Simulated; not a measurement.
**Geometry relaxation, with input and output: ZrGe31 (part 3 of 3)**

ZrGe31 (defect cell, 32 atoms in the cell); DFT PBEsol, scalar-relativistic, plane waves, PAW, no spin polarisation; cutoff 420 eV, 3×3×3 k-mesh, Gaussian smearing of 0.1 eV. The structure derives from a Materials Project entry. It belongs to a series of runs on one base structure; here: Zr on a Ge site (f), charge +0, atoms relaxed at the host's cell.

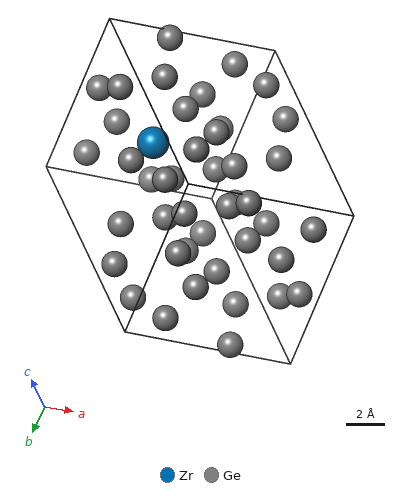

Figure 1. The geometry at step 3 of the log (spheres-only view of the cell of the calculation, seen at an oblique angle).

### Trajectory as extended XYZ (Å, eV, eV/Å), 5 frames, from step=1 to step=5
```
32
Lattice="5.9955 3.4615 6.5964 -5.9955 -3.4615 6.5964 3.9970 -6.9230 -6.5964" Properties=species:S:1:pos:R:3:forces:R:3 step=1 energy=-135984.28199
Zr    1.9985   -5.7691    0.4150    0.0172   0.0099   0.4260
Ge    0.0000   -2.3077    7.0114    0.0306  -0.0769   0.0286
Ge    3.9970   -2.3077    0.4150    0.0615   0.0787   0.0182
Ge    3.9970   -2.3077    7.0114   -0.1143   0.0244   0.0274
Ge    0.0000   -9.2306    0.4150   -0.0360  -0.1112   0.0274
Ge    5.9955   -5.7691    0.4150    0.0989   0.0139   0.0182
Ge    1.9985   -5.7691    7.0114   -0.0054  -0.0031   0.0076
Ge    0.0000   -2.3077    0.4150   -0.0513   0.0650   0.0286
Ge    0.0000   -4.6153    3.7132   -0.0674   0.0268   0.1095
Ge   -1.9985   -1.1538   10.3095   -0.0105  -0.0718   0.1095
Ge    1.9985   -1.1538    3.7132    0.0118   0.0082  -0.0132
Ge    1.9985   -1.1538   10.3095    0.0130   0.0061  -0.0132
Ge    3.9970   -4.6153   -2.8832    0.1483   0.0856  -0.0211
Ge    3.9970   -4.6153    3.7132    0.0647   0.0374   0.0945
Ge    5.9955   -1.1538    3.7132   -0.1474   0.0770  -0.0169
Ge   -1.9985   -1.1538    3.7132   -0.0070  -0.1662  -0.0169
Ge    1.9985   -5.7691    2.8832   -0.0038  -0.0022   1.5210
Ge    0.0000   -2.3077    9.4796   -0.0062   0.0047  -0.0383
Ge    3.9970   -2.3077    2.8832    0.0072  -0.0243  -0.0288
Ge   -1.9985   -5.7691    2.8832   -0.0112   0.0129  -0.0206
Ge    5.9955   -5.7691   -3.7132    0.0056  -0.0161  -0.0206
Ge    5.9955   -5.7691    2.8832   -0.0174   0.0184  -0.0288
Ge    1.9985   -5.7691   -3.7132    0.0028   0.0016  -0.0061
Ge    0.0000   -2.3077    2.8832    0.0010  -0.0078  -0.0383
Ge    0.0000   -4.6153    6.1814    0.0101   0.0308   0.0253
Ge    3.9970    2.3077    6.1814    0.0317  -0.0067   0.0253
Ge    1.9985   -1.1538    6.1814   -0.0406  -0.0027  -0.0045
Ge    1.9985   -1.1538   -0.4150   -0.0226  -0.0338  -0.0045
Ge    3.9970   -4.6153   -0.4150    1.6150   0.9324  -0.7427
Ge    3.9970   -4.6153    6.1814    0.0222   0.0128   0.0083
Ge    0.0000   -4.6153   -0.4150   -1.5996   0.9229  -0.7303
Ge   -1.9985   -1.1538    6.1814   -0.0006  -1.8467  -0.7303
32
Lattice="5.9955 3.4615 6.5964 -5.9955 -3.4615 6.5964 3.9970 -6.9230 -6.5964" Properties=species:S:1:pos:R:3:forces:R:3 step=2 energy=-135984.79923
Zr    2.0027   -5.7667    0.4254   -0.0073  -0.0042  -0.0664
Ge    0.0201   -2.3376    7.0197   -0.0850   0.1801  -0.0466
Ge    4.0210   -2.2665    0.4170   -0.0421  -0.0772  -0.0044
Ge    3.9329   -2.2995    7.0152    0.1130   0.0510  -0.0093
Ge   -0.0250   -9.2902    0.4189    0.1006   0.0724  -0.0093
Ge    6.0431   -5.7688    0.4170   -0.0879   0.0021  -0.0044
Ge    2.0115   -5.7616    7.0384   -0.0666  -0.0384  -0.1165
Ge   -0.0159   -2.2753    0.4233    0.1135  -0.1637  -0.0466
Ge   -0.0277   -4.6009    3.7564    0.0481  -0.0191  -0.0330
Ge   -1.9999   -1.1850   10.3528    0.0075   0.0512  -0.0330
Ge    1.9982   -1.1626    3.7055   -0.0373   0.0270   0.0418
Ge    1.9908   -1.1497   10.3018    0.0047  -0.0458   0.0418
Ge    4.0349   -4.5934   -2.9393    0.0069   0.0040   0.0869
Ge    4.0244   -4.5994    3.7637   -0.0398  -0.0230  -0.0211
Ge    5.9656   -1.1393    3.6653    0.0001   0.0312   0.1073
Ge   -2.0009   -1.1869    3.6653    0.0271  -0.0155   0.1073
Ge    1.9996   -5.7685    3.0523   -0.0131  -0.0076  -0.4127
Ge   -0.0053   -2.2957    9.4736   -0.0003   0.0213  -0.0528
Ge    3.9866   -2.3177    2.8743    0.0001  -0.0410  -0.0503
Ge   -2.0057   -5.7438    2.8758    0.0122   0.0033  -0.0679
Ge    6.0138   -5.7880   -3.7206    0.0089   0.0089  -0.0679
Ge    5.9816   -5.7731    2.8743   -0.0354   0.0205  -0.0503
Ge    2.0030   -5.7665   -3.6970   -0.0119  -0.0069   0.1445
Ge    0.0077   -2.3182    2.8772    0.0183  -0.0109  -0.0528
Ge    0.0269   -4.6182    6.2018    0.0136   0.0986   0.1183
Ge    4.0079    2.3324    6.2018    0.0922  -0.0375   0.1183
Ge    1.9707   -1.1413    6.1672   -0.1003  -0.0315   0.0110
Ge    1.9954   -1.1841   -0.4291   -0.0775  -0.0711   0.0110
Ge    4.1548   -4.5242   -0.4951   -0.2871  -0.1658   0.0708
Ge    4.0022   -4.6123    6.2159    0.0900   0.0520   0.0588
Ge   -0.1577   -4.5329   -0.4866    0.2733  -0.2019   0.1139
Ge   -2.0060   -1.3316    6.1098   -0.0382   0.3376   0.1139
32
Lattice="5.9955 3.4615 6.5964 -5.9955 -3.4615 6.5964 3.9970 -6.9230 -6.5964" Properties=species:S:1:pos:R:3:forces:R:3 step=3 energy=-135984.83086
Zr    2.0609   -5.7331    0.4549    0.0660   0.0381  -0.2773
Ge   -0.0501   -2.2392    7.0092    0.1505  -0.1692   0.0959
Ge    4.0222   -2.2745    0.4084    0.0368   0.0157  -0.0087
Ge    3.9404   -2.2842    7.0035   -0.1219  -0.0528   0.0372
Ge   -0.0080   -9.2913    0.4072   -0.1067  -0.0791   0.0372
Ge    6.0368   -5.7639    0.4084    0.0320   0.0240  -0.0087
Ge    1.9960   -5.7706    7.0379    0.0826   0.0477   0.1151
Ge    0.0343   -2.3852    0.4129   -0.0713   0.2150   0.0959
Ge   -0.0184   -4.6030    3.7746   -0.0609   0.0156   0.0504
Ge   -1.9970   -1.1759   10.3709   -0.0169  -0.0606   0.0504
Ge    1.9879   -1.1572    3.7067    0.0287  -0.0157  -0.0611
Ge    1.9902   -1.1613   10.3031    0.0007   0.0327  -0.0611
Ge    4.0487   -4.5854   -2.9549   -0.0344  -0.0199  -0.0739
Ge    3.9962   -4.6157    3.7733    0.0481   0.0277  -0.0417
Ge    5.9539   -1.1341    3.6767    0.0188  -0.0273  -0.1627
Ge   -2.0022   -1.1997    3.6767   -0.0143   0.0299  -0.1627
Ge    1.9780   -5.7810    3.0158    0.0257   0.0148   0.2623
Ge   -0.0157   -2.2866    9.4615    0.0001   0.0191   0.0554
Ge    3.9781   -2.3335    2.8675   -0.0198   0.0020   0.0678
Ge   -1.9968   -5.7335    2.8587    0.0116   0.0088   0.0632
Ge    6.0272   -5.7854   -3.7377    0.0134   0.0056   0.0632
Ge    5.9637   -5.7725    2.8675   -0.0082  -0.0181   0.0678
Ge    1.9995   -5.7686   -3.6688   -0.0056  -0.0032  -0.0979
Ge    0.0104   -2.3318    2.8651    0.0166  -0.0094   0.0554
Ge    0.0207   -4.5524    6.2392   -0.0333  -0.0762  -0.0633
Ge    4.0618    2.2942    6.2392   -0.0827   0.0093  -0.0633
Ge    1.9467   -1.1396    6.1686    0.0875   0.0497  -0.0235
Ge    1.9849   -1.2058   -0.4278    0.0868   0.0509  -0.0235
Ge    4.1609   -4.5207   -0.5295    0.0069   0.0040   0.1065
Ge    4.0087   -4.6085    6.2356   -0.0718  -0.0414   0.0012
Ge   -0.1069   -4.6261   -0.4894   -0.0153  -0.0496  -0.0480
Ge   -2.0613   -1.2410    6.1070   -0.0506   0.0115  -0.0480
32
Lattice="5.9955 3.4615 6.5964 -5.9955 -3.4615 6.5964 3.9970 -6.9230 -6.5964" Properties=species:S:1:pos:R:3:forces:R:3 step=4 energy=-135984.85684
Zr    2.0367   -5.7471    0.4187   -0.0185  -0.0107  -0.0316
Ge   -0.0196   -2.2781    7.0156    0.0106  -0.0023   0.0062
Ge    4.0219   -2.2761    0.4149   -0.0032  -0.0033  -0.0055
Ge    3.9364   -2.2905    7.0119   -0.0008  -0.0013  -0.0021
Ge   -0.0154   -9.2917    0.4155   -0.0015   0.0000  -0.0021
Ge    6.0353   -5.7633    0.4149   -0.0044  -0.0011  -0.0055
Ge    2.0060   -5.7648    7.0432    0.0023   0.0014  -0.0090
Ge    0.0158   -2.3394    0.4192    0.0034   0.0104   0.0062
Ge   -0.0182   -4.6064    3.7714    0.0004   0.0021   0.0111
Ge   -1.9999   -1.1740   10.3677    0.0020  -0.0007   0.0111
Ge    1.9933   -1.1569    3.7049   -0.0004   0.0007   0.0023
Ge    1.9932   -1.1568   10.3012    0.0004  -0.0007   0.0023
Ge    4.0394   -4.5908   -2.9431   -0.0032  -0.0018  -0.0060
Ge    4.0041   -4.6112    3.7669    0.0013   0.0008   0.0036
Ge    5.9584   -1.1346    3.6639   -0.0054   0.0030  -0.0055
Ge   -2.0003   -1.1956    3.6639    0.0000  -0.0062  -0.0055
Ge    1.9872   -5.7756    3.0088   -0.0008  -0.0005   0.0282
Ge   -0.0131   -2.2840    9.4698   -0.0023  -0.0045  -0.0049
Ge    3.9795   -2.3295    2.8731    0.0050  -0.0005   0.0002
Ge   -1.9967   -5.7396    2.8700    0.0011   0.0073  -0.0045
Ge    6.0219   -5.7824   -3.7264    0.0068  -0.0027  -0.0045
Ge    5.9678   -5.7733    2.8731    0.0021   0.0046   0.0002
Ge    1.9998   -5.7683   -3.6794   -0.0005  -0.0003  -0.0028
Ge    0.0139   -2.3308    2.8734   -0.0051   0.0003  -0.0049
Ge    0.0229   -4.5813    6.2289    0.0057   0.0003   0.0079
Ge    4.0378    2.3105    6.2289    0.0032   0.0048   0.0079
Ge    1.9587   -1.1362    6.1671    0.0007  -0.0044   0.0017
Ge    1.9938   -1.1971   -0.4292   -0.0035   0.0028   0.0017
Ge    4.1492   -4.5274   -0.5080    0.0259   0.0149   0.0101
Ge    4.0067   -4.6097    6.2284   -0.0096  -0.0055   0.0029
Ge   -0.1233   -4.5939   -0.4919   -0.0037  -0.0068  -0.0042
Ge   -2.0416   -1.2713    6.1045   -0.0078   0.0002  -0.0042
32
Lattice="5.9955 3.4615 6.5964 -5.9955 -3.4615 6.5964 3.9970 -6.9230 -6.5964" Properties=species:S:1:pos:R:3:forces:R:3 step=5 energy=-135984.85714
Zr    2.0345   -5.7483    0.4139    0.0011   0.0006  -0.0022
Ge   -0.0190   -2.2774    7.0165    0.0018   0.0028   0.0024
Ge    4.0210   -2.2752    0.4145   -0.0003  -0.0030  -0.0011
Ge    3.9364   -2.2914    7.0118    0.0012   0.0013   0.0010
Ge   -0.0162   -9.2912    0.4154    0.0018   0.0004   0.0010
Ge    6.0356   -5.7645    0.4145   -0.0027   0.0013  -0.0011
Ge    2.0059   -5.7648    7.0433    0.0001   0.0001  -0.0003
Ge    0.0167   -2.3392    0.4201    0.0033   0.0002   0.0024
Ge   -0.0175   -4.6061    3.7747    0.0020   0.0006   0.0014
Ge   -1.9993   -1.1736   10.3710    0.0015   0.0014   0.0014
Ge    1.9935   -1.1569    3.7048   -0.0014   0.0013  -0.0003
Ge    1.9933   -1.1566   10.3011    0.0005  -0.0018  -0.0003
Ge    4.0403   -4.5903   -2.9433   -0.0022  -0.0013  -0.0013
Ge    4.0036   -4.6115    3.7671    0.0011   0.0006  -0.0016
Ge    5.9577   -1.1343    3.6620   -0.0010   0.0006  -0.0014
Ge   -2.0004   -1.1963    3.6620    0.0001  -0.0011  -0.0014
Ge    1.9867   -5.7759    3.0087   -0.0026  -0.0015  -0.0038
Ge   -0.0137   -2.2835    9.4701   -0.0006   0.0007  -0.0003
Ge    3.9794   -2.3301    2.8725    0.0001  -0.0010   0.0008
Ge   -1.9956   -5.7382    2.8699   -0.0008   0.0013   0.0016
Ge    6.0236   -5.7821   -3.7265    0.0007  -0.0013   0.0016
Ge    5.9673   -5.7731    2.8725   -0.0009   0.0006   0.0008
Ge    2.0001   -5.7682   -3.6796    0.0020   0.0011   0.0012
Ge    0.0141   -2.3316    2.8737    0.0003  -0.0008  -0.0003
Ge    0.0232   -4.5807    6.2320   -0.0002  -0.0012   0.0002
Ge    4.0386    2.3105    6.2320   -0.0011   0.0005   0.0002
Ge    1.9592   -1.1374    6.1670   -0.0009   0.0007  -0.0008
Ge    1.9931   -1.1961   -0.4294    0.0001  -0.0011  -0.0008
Ge    4.1515   -4.5261   -0.5072    0.0016   0.0009   0.0049
Ge    4.0054   -4.6104    6.2284   -0.0019  -0.0011   0.0006
Ge   -0.1253   -4.5932   -0.4939   -0.0008  -0.0018  -0.0023
Ge   -2.0420   -1.2734    6.1024   -0.0020   0.0002  -0.0023
```

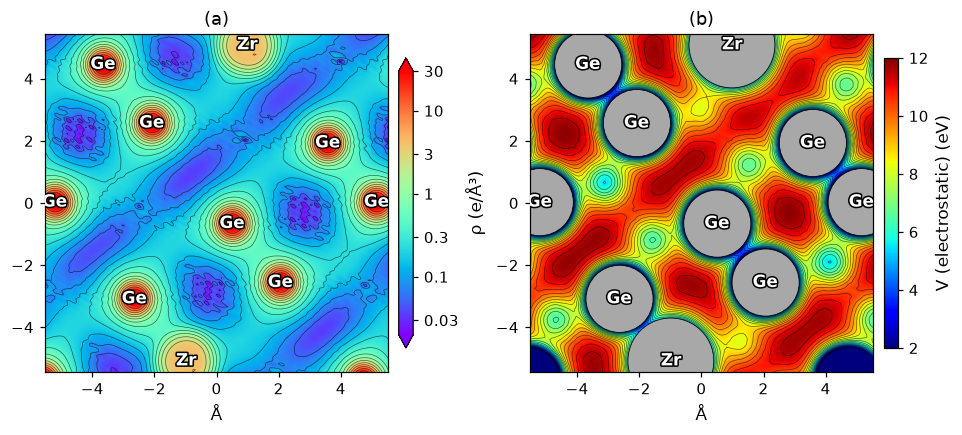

Figure 2. (a) valence charge density (pseudo); (b) electrostatic potential energy of an electron on the (11̄0) plane of the calculation cell. Grey discs, where drawn, cover atomic cores. Ge–Ge (2.45 Å): the density is about 0.48 e/Å³ at the midpoint. Zr–Ge (2.60 Å): the density is about 0.49 e/Å³ at the midpoint. Away from the nuclei the density in this plane falls to 0.01 e/Å³ at its lowest. Outside the cores the potential energy rises away from the atoms and is highest about 2.3 Å from the nearest atoms; outside the discs it spans about 10 eV, and its zero is arbitrary. In a PAW calculation such maps are meaningful between the atoms, not at the nuclei.

The run was set up as follows.

### Input
```yaml
crystal:
  lattice:
    - [5.9954517985, 3.4614757098, 6.5963651289]
    - [-5.9954517985, -3.4614757098, 6.5963651289]
    - [3.9969678657, -6.9229514196, -6.5963651289]
  atoms:
    - { symbol: Zr, position: [0.3231225949, 0.4897892615, 0.75] }
    - { symbol: Ge, position: [0.5731225949, 0.7397892615, 0.25] }
    - { symbol: Ge, position: [0.4481225949, 0.1147892615, 0.5] }
    - { symbol: Ge, position: [0.9481225949, 0.6147892615, 0.5] }
    - { symbol: Ge, position: [0.1981225949, 0.8647892615, 1.0] }
    - { symbol: Ge, position: [0.6981225949, 0.3647892615, 1.0] }
    - { symbol: Ge, position: [0.8231225949, 0.9897892615, 0.75] }
    - { symbol: Ge, position: [0.0731225949, 0.2397892615, 0.25] }
    - { symbol: Ge, position: [0.3647892615, 0.6981225949, 0.5] }
    - { symbol: Ge, position: [0.6147892615, 0.9481225949, 0.0] }
    - { symbol: Ge, position: [0.4897892615, 0.3231225949, 0.25] }
    - { symbol: Ge, position: [0.9897892615, 0.8231225949, 0.25] }
    - { symbol: Ge, position: [0.2397892615, 0.0731225949, 0.75] }
    - { symbol: Ge, position: [0.7397892615, 0.5731225949, 0.75] }
    - { symbol: Ge, position: [0.8647892615, 0.1981225949, 0.5] }
    - { symbol: Ge, position: [0.1147892615, 0.4481225949, 0.0] }
    - { symbol: Ge, position: [0.5102107385, 0.6768774051, 0.75] }
    - { symbol: Ge, position: [0.7602107385, 0.9268774051, 0.25] }
    - { symbol: Ge, position: [0.6352107385, 0.3018774051, 0.5] }
    - { symbol: Ge, position: [0.1352107385, 0.8018774051, 0.5] }
    - { symbol: Ge, position: [0.3852107385, 0.0518774051, 1.0] }
    - { symbol: Ge, position: [0.8852107385, 0.5518774051, 1.0] }
    - { symbol: Ge, position: [0.0102107385, 0.1768774051, 0.75] }
    - { symbol: Ge, position: [0.2602107385, 0.4268774051, 0.25] }
    - { symbol: Ge, position: [0.5518774051, 0.8852107385, 0.5] }
    - { symbol: Ge, position: [0.8018774051, 0.1352107385, 0.0] }
    - { symbol: Ge, position: [0.6768774051, 0.5102107385, 0.25] }
    - { symbol: Ge, position: [0.1768774051, 0.0102107385, 0.25] }
    - { symbol: Ge, position: [0.4268774051, 0.2602107385, 0.75] }
    - { symbol: Ge, position: [0.9268774051, 0.7602107385, 0.75] }
    - { symbol: Ge, position: [0.0518774051, 0.3852107385, 0.5] }
    - { symbol: Ge, position: [0.3018774051, 0.6352107385, 0.0] }
basis:
  ecutwfc: 420
  xc_grid: 2
kpoints:
  mp_grid: { grid: [3, 3, 3], shift: [0.0, 0.0, 0.0] }
hamiltonian:
  xc: pbesol
scf:
  occupations: { method: gaussian, width: 0.1 }
output:
  forces: true
  stress: false
  eigenvalues: true
  write_density: true
  write_potential: true
  elf: true
  volumetric_format: npy
relax:
  adjacent_minimum: "off"
  f_tol: 0.025
  max_steps: 45
```

Launch command:
```bash
dft run input.yaml --threads 4 --pin off --max-ram 10240MiB --backend cpu --events-out ev --progress --plain --runs-dir out
```

### Summary

- outcome: converged
- electrons treated: 446
- free energy: −135984.8571 eV
- Fermi energy: 8.488 eV
- gap on the k-point mesh: 0.19 eV
- final volume: 730.11 Å³
- largest force (length of the vector) at the end: 0.005 eV/Å
- hardware: 4 threads of Arm Neoverse V1, 24 GiB of memory available, shared host
- wall time: 10 min (CPU time 41 min)
- peak memory: 4.3 GiB
